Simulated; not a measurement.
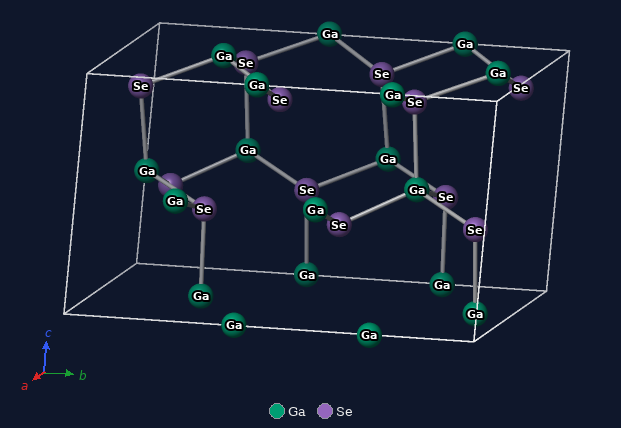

An orthographic ball-and-stick view of the structure, slightly off an axis. Atoms at the boundary of the conventional unit cell (the box) are drawn once for each face, edge or corner they touch. Cell: a = 6.81 Å, b = 11.98 Å, c = 6.77 Å, α = 90.00°, β = 108.61°, γ = 90.00°.

Its origin is a structure as deposited in the Crystallography Open Database. Earlier steps of the study may have refined or changed the cell and positions. It went into a calculation with the program.

Give a description of the structure.

Answer. The formula is Ga$_{2}$Se$_{3}$. The structure has Cc (No. 9) symmetry and a base-centred monoclinic lattice. Cell content 8 Ga, 12 Se; Z = 4. Each Ga atom is coordinated by four Se in a distorted tetrahedral arrangement at about 2.4 to 2.5 Å. Se takes three kinds of site: 4a with three Ga in a trigonal pyramidal arrangement at about 2.5 Å; 4a with three Ga in a trigonal pyramidal arrangement at about 2.5 Å; 4a with two Ga in a bent arrangement at about 2.4 Å. The bonds build a three-dimensional framework.

Method used: unnamed code, DFT r2SCAN, scalar-relativistic, plane waves, PAW. It ran with an energy cutoff of 500 eV, k-points about 0.24 Å⁻¹ apart, Gaussian smearing of 0.02 eV, no spin polarisation.

Predict the gap.

Answer. A semiconductor at this level, with a gap of 1.46 eV, direct.

List the Bader charges.

Answer. Ga +1.05 e; Se -0.70 e.

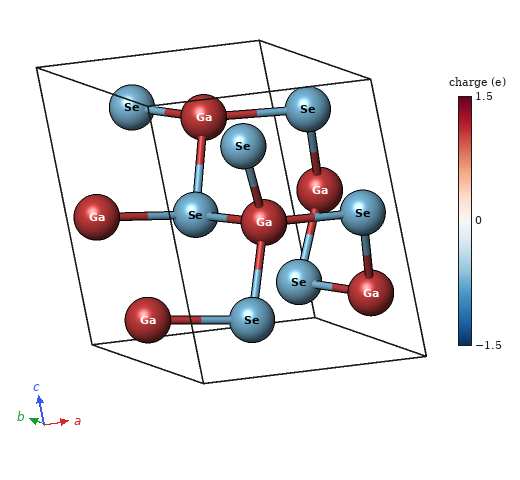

The atoms coloured by those charges. The run's cell of 10 atoms is drawn in a reduced setting, so axes and origin can differ from the first picture.

Is this the optimised geometry for these settings?

Answer. No. The largest force is 0.33 eV/Å, on Se. The pressure is -2.2 GPa, so the cell would contract.

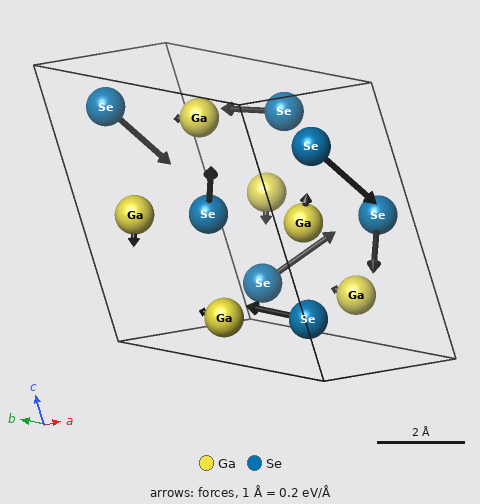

The forces as arrows. The run's cell of 10 atoms is drawn in a reduced setting, so axes and origin can differ from the first picture.

The r2SCAN single point behind this (10 atoms in its input) took 15 min of wall time on 2 threads of Intel Xeon at 2.5 GHz (Skylake/Cascade Lake), with a peak memory of 3.1 GiB. Command: `dft run input.yaml --threads 2 --pin off --max-ram 5120MiB --backend cpu --events-out ev --progress --plain --runs-dir out`. The host was shared, and the program was a development build.
